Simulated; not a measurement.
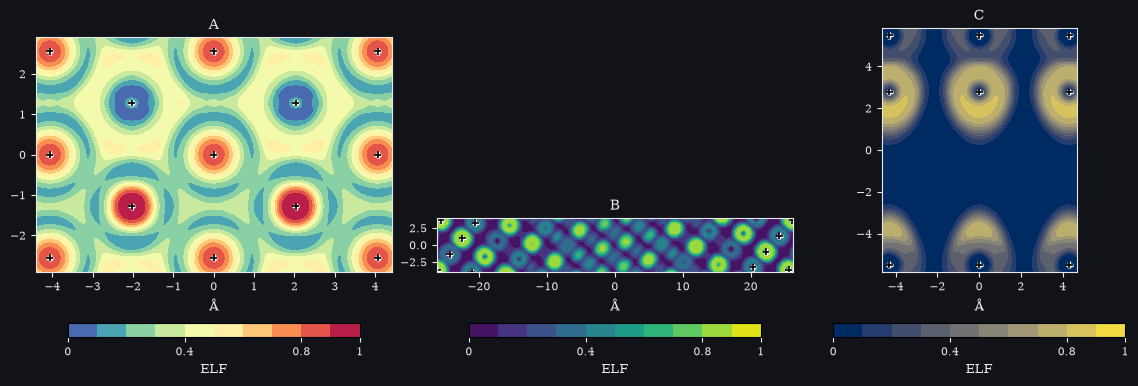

The ELF of 3 systems, each on a plane through atoms (crosses mark nuclei in the plane).

Method: DFT PBE, scalar-relativistic, plane waves, PAW.

System 1: SnSe, the (100) plane of the conventional cell. Space group P4/nmm; a structure taken from a database or generated by program, which may or may not match a known phase.

```cif
data_structure
_symmetry_space_group_name_H-M 'P 1'
_symmetry_Int_Tables_number 1
_cell_length_a 4.3139
_cell_length_b 4.3139
_cell_length_c 10.9886
_cell_angle_alpha 90.000
_cell_angle_beta 90.000
_cell_angle_gamma 90.000
_cell_volume 204.49
loop_
_atom_site_label
_atom_site_type_symbol
_atom_site_fract_x
_atom_site_fract_y
_atom_site_fract_z
_atom_site_occupancy
Sn1 Sn 0.50000 0.00000 0.37671 1
Sn2 Sn 0.00000 0.50000 0.62329 1
Se1 Se 0.50000 0.00000 0.62400 1
Se2 Se 0.00000 0.50000 0.37600 1
```

System 2: Sn2Pb3S5, the (111) plane of the conventional cell. Space group R-3m; a structure taken from a database or generated by program, which may or may not match a known phase.

System 3: FeCoGe, the (100) plane of the conventional cell. Space group P4₂/mmc; a structure taken from a database or generated by program, which may or may not match a known phase; spin-polarised.

```xyz
6
Lattice="4.0611 0.0000 0.0000 0.0000 4.0611 0.0000 0.0000 0.0000 5.1203" Properties=species:S:1:pos:R:3 pbc="T T T"
Fe    0.0000    0.0000    1.2801
Fe    0.0000    0.0000    3.8402
Co    0.0000    2.0306    2.5601
Co    2.0306    0.0000    0.0000
Ge    0.0000    2.0306    0.0000
Ge    2.0306    0.0000    2.5601
```

Q: Match each panel to its system.

A: Panel A is system 3, FeCoGe: the plane holds Fe, Co and Ge. Fe–Co (2.40 Å): the ELF is about 0.30 at the midpoint; no shared electron pair shows on this line. Panel B is system 2, Sn2Pb3S5: the plane holds Sn, Pb and S. Sn–S (2.94 Å): the ELF peaks at about 0.85 in the valence shell of S, 0.8 Å from its nucleus, and drops to about 0.30 between the two atoms. Panel C is system 1, SnSe: the plane holds Sn and Se. Sn–Se (2.72 Å): the ELF is about 0.55 at the midpoint.

Wall-clock times: PBE single point (10 atoms), 2.4 min on 4 threads; PBE cell relaxation (2 runs, 4 to 6 atoms), 38 s to 14 min each on one thread. They ran on various Intel Xeon processors. Launch command of the longest: `dft run input.yaml --threads 1 --pin off --max-ram 2560MiB --backend cpu --events-out ev --progress --plain --runs-dir out`. The times give a sense of scale, and aren't a controlled comparison. The hosts were shared, and the program was a development build.
